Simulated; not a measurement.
**TiSi15O32 (cell charge −1, with a compensating background) (cell with a defect): density, localisation and related maps**

Input file:

```
crystal:
  lattice:
    - [-10.0525946321, 0.0, 0.0]
    - [0.0, -10.0525946321, 0.0]
    - [5.0262973161, 5.0262973161, 7.3717411703]
  atoms:
    - { symbol: Ti, position: [0.0, 0.5, 0.5], spin: 2.0 }
    - { symbol: Si, position: [0.4996765568, 0.4996765568, 0.4993531135] }
    - { symbol: Si, position: [0.0003234432, 0.0003234432, 0.5006468865] }
    - { symbol: Si, position: [0.0012674626, 0.4985594451, 0.0066160027] }
    - { symbol: Si, position: [0.5, 0.0, 0.5] }
    - { symbol: Si, position: [0.4919434424, 0.4987325374, -0.0066160027] }
    - { symbol: Si, position: [0.0014405549, -0.0053485401, -0.0066160027] }
    - { symbol: Si, position: [0.5053485401, 0.0080565576, 0.0066160027] }
    - { symbol: Si, position: [0.6159846757, 0.3781564173, 0.2425080492] }
    - { symbol: Si, position: [0.1265233735, 0.3643516319, 0.2425080492] }
    - { symbol: Si, position: [0.6239906456, 0.8745962655, 0.2492975476] }
    - { symbol: Si, position: [0.6254037345, 0.374693098, 0.7507024524] }
    - { symbol: Si, position: [0.125306902, 0.8747012821, 0.2492975476] }
    - { symbol: Si, position: [0.1218435827, 0.3734766265, 0.7574919508] }
    - { symbol: Si, position: [0.6252987179, 0.8760093544, 0.7507024524] }
    - { symbol: Si, position: [0.1356483681, 0.8840153243, 0.7574919508] }
    - { symbol: O, position: [0.4964132319, 0.428428742, 0.1084312772] }
    - { symbol: O, position: [0.0144402576, 0.4374399759, 0.1318907871] }
    - { symbol: O, position: [0.5194751331, 0.9416395161, 0.1278186423] }
    - { symbol: O, position: [0.5192405794, 0.437499157, 0.6252792049] }
    - { symbol: O, position: [0.0190159673, 0.9363772842, 0.1222270757] }
    - { symbol: O, position: [0.0018749797, 0.4351700774, 0.6370202351] }
    - { symbol: O, position: [0.5166673112, 0.9382448952, 0.6255482414] }
    - { symbol: O, position: [0.0201126126, 0.9395709529, 0.627844833] }
    - { symbol: O, position: [0.5604290471, 0.3922677796, 0.372155167] }
    - { symbol: O, position: [0.0648299226, 0.3648547446, 0.3629797649] }
    - { symbol: O, position: [0.5617551048, 0.8911190698, 0.3744517586] }
    - { symbol: O, position: [0.5583604839, 0.3916564908, 0.8721813577] }
    - { symbol: O, position: [0.062500843, 0.8939613745, 0.3747207951] }
    - { symbol: O, position: [0.071571258, 0.3879819546, 0.8915687228] }
    - { symbol: O, position: [0.5636227158, 0.8967888915, 0.8777729243] }
    - { symbol: O, position: [0.0625600241, 0.8825494705, 0.8681092129] }
    - { symbol: O, position: [0.7981498423, 0.4981250203, 0.3629797649] }
    - { symbol: O, position: [0.3117261199, 0.4798873874, 0.372155167] }
    - { symbol: O, position: [0.8122199521, 0.9807594206, 0.3747207951] }
    - { symbol: O, position: [0.8141502084, 0.4809840327, 0.8777729243] }
    - { symbol: O, position: [0.3126966538, 0.9833326888, 0.3744517586] }
    - { symbol: O, position: [0.3055491887, 0.4855597424, 0.8681092129] }
    - { symbol: O, position: [0.8138208738, 0.9805248669, 0.8721813577] }
    - { symbol: O, position: [0.3199974648, 1.0035867681, 0.8915687228] }
    - { symbol: O, position: [0.6174505295, 0.1944508113, 0.1318907871] }
    - { symbol: O, position: [0.1120180454, 0.1800025352, 0.1084312772] }
    - { symbol: O, position: [0.6032111085, 0.6858497916, 0.1222270757] }
    - { symbol: O, position: [0.6088809302, 0.1873033462, 0.6255482414] }
    - { symbol: O, position: [0.1083435092, 0.6861791262, 0.1278186423] }
    - { symbol: O, position: [0.1077322204, 0.1882738801, 0.627844833] }
    - { symbol: O, position: [0.6060386255, 0.6877800479, 0.6252792049] }
    - { symbol: O, position: [0.1351452554, 0.7018501577, 0.6370202351] }
  host:
    lattice:
      - [-2.513148658, 2.513148658, 3.6858705851]
      - [2.513148658, -2.513148658, 3.6858705851]
      - [2.513148658, 2.513148658, -3.6858705851]
    atoms:
      - { symbol: Si, position: [0.0, 0.0, 0.0] }
      - { symbol: Si, position: [0.75, 0.25, 0.5] }
      - { symbol: O, position: [0.375, 0.2174786153, 0.3424786153] }
      - { symbol: O, position: [0.9674786153, 0.625, 0.8424786153] }
      - { symbol: O, position: [0.7825213847, 0.125, 0.1575213847] }
      - { symbol: O, position: [0.875, 0.0325213847, 0.6575213847] }
total_charge: -1
basis:
  ecutwfc: 420
  xc_grid: 2
kpoints:
  mp_grid: { grid: [2, 2, 2], shift: [0.0, 0.0, 0.0] }
hamiltonian:
  xc: pbe
scf:
  occupations: { method: gaussian, width: 0.01 }
output:
  forces: true
  stress: false
  eigenvalues: true
  populations: true
  charged_corrections:
    defect_position: [0.0, 0.5, 0.5]
    epsilon: [[3.8795, 0.0, 0.0], [0.0, 3.8795, 0.0], [0.0, 0.0, 4.0911]]
  write_density: true
  write_potential: true
  elf: true
  volumetric_format: npy
magnetization:
  spin_polarized: true
relax:
  adjacent_minimum: "off"
  f_tol: 0.025
  max_steps: 45
```

Run with:

```sh
dft run input.yaml --threads 4 --pin off --max-ram 10240MiB --backend cpu --events-out ev --progress --plain --runs-dir out
```

The fields are those of the run's last geometry, not of the input's.

Spin-polarised.

These are results of DFT PBE, scalar-relativistic, plane waves, PAW, not measurements.

Core electrons are frozen (PAW), and the valence fields are smoothed inside the atomic spheres.

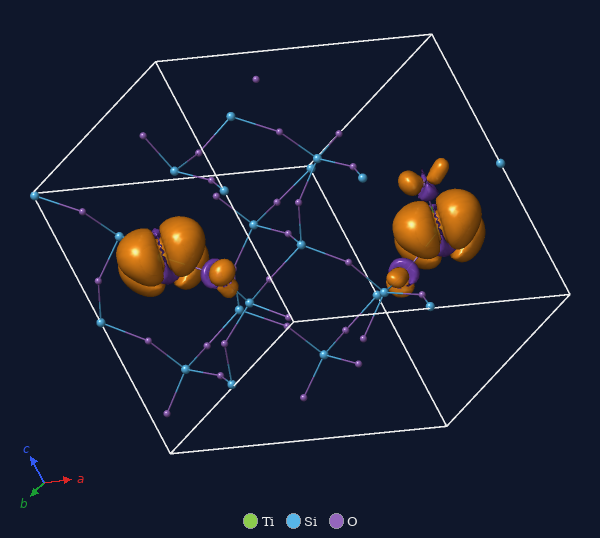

Figure 1. Isosurfaces of the spin density (up minus down) at +0.008 (orange) and −0.008 e/Å³ (purple), seen at an oblique angle. Sticks mark near contacts.

> Which atoms carry the moments, and with what signs?

The spin density sits on Ti: +0.7 μB in one cell of 48 atoms: a single local moment. The cell of the calculation (48 atoms) carries 1.0 μB of net spin moment.

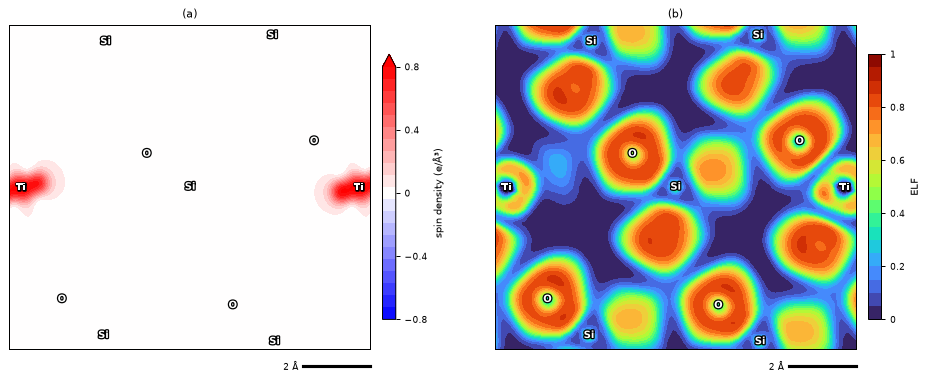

Figure 2. (a) spin density (up minus down); (b) ELF on the (100) plane of the calculation cell.

> What do the fields say about this system?

Atoms in the plane: Ti, Si and O. Atoms just off the plane (O, 0.4 Å away) can leave unmarked features too. Si–O (1.62 Å): the ELF peaks at about 0.85 between the atoms; a polar covalent bond. Ti–O (1.91 Å): the ELF peaks at about 0.85 in the valence shell of O, 0.6 Å from its nucleus, and is about 0.20 at the midpoint; no shared electron pair shows on this line. The ELF also peaks beside O, away from the bonds: non-bonding electrons, paired or unpaired. The features right at Ti lie inside the PAW spheres, where the map follows smoothed inner orbitals and isn't to be read closely.

Timing: the PBE relaxation behind this (48 atoms in its input) took 6.8 min of wall time on 4 threads of Arm Neoverse V1, with a peak memory of 3 GiB. The machine was shared, and the program was a development build.
